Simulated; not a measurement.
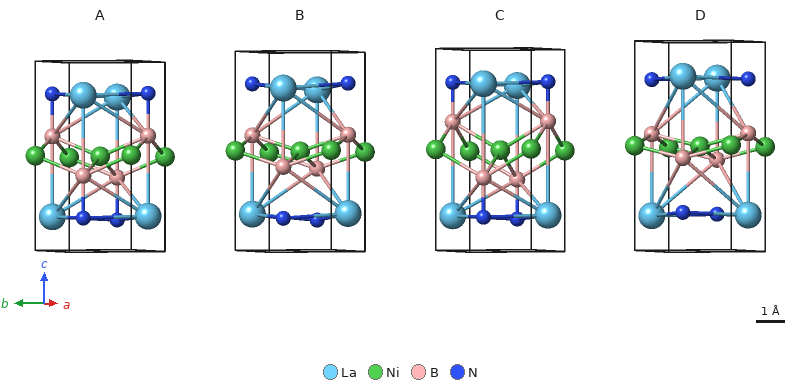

4 geometries from one relaxation of a crystal of LaNiBN (set up in P4/nmm) (coarse preliminary run), in shuffled order. A ball-and-stick model of the cell of the calculation, seen from a free direction.

Level of theory: DFT PBEsol, scalar-relativistic, plane waves, PAW. Settings: plane-wave cutoff 420 eV; k-point mesh 6 × 6 × 4; occupations gaussian; smearing width 0.1 eV; no spin polarisation; cell and atoms relaxed; force threshold 0.05 eV/Å; at most 80 steps.

Question: Order the frames from highest to lowest energy.

Answer: D, B, A, C. They are steps 0, 1, 2, 11, at +3.471 eV per cell of the calculation, +2.406 eV per cell of the calculation, +0.737 eV per cell of the calculation relative to the last. Over 8 accepted moves (11 points after the start) the energy falls by 3.471 eV per cell of the calculation. The largest force component goes from 3.8 to 0.028 eV/Å. Pressure: −1.61 GPa at the start and 0.05 GPa at the end. The line search rejected the trial steps at points 3, 8 of the run, counted from 0. At 1 point the geometry stayed and the basis and grid were re-selected for the new cell (energy shift of 6.3 meV per cell of the calculation at most each time). The largest moves relative to the cell, 0.60 Å, are those of B atoms. Largest moves by element: B 0.60 Å, N 0.13 Å, La 0.04 Å. Ni stays in place. The volume changes by −5.8 %, with a = b 3.742 → 3.700 Å (−1.1 %), c 7.665 → 7.388 Å (−3.6 %). Some distances before and after: B–N 1.993 → 1.448 Å, B–La 2.989 → 3.439 Å, B–La 3.359 → 2.945 Å, B–Ni 1.927 → 2.124 Å. New near contacts form, among them: B–N (1.99 → 1.45 Å). Among the angles between lasting bonds that change: B–Ni–B 152.4° → 121.2°, B–Ni–B 93.3° → 104.0°, La–N–La 88.3° → 92.1°. The space group stays P4/nmm (No. 129). The run took 26 s on 8 threads of Intel(R) Xeon(R) Platinum 8259CL CPU @ 2.50GHz (Skylake/Cascade Lake), with other jobs on the host, peak memory 0.77 GiB.

Limits of the set-up: an element that often carries a moment was run without spin polarisation.
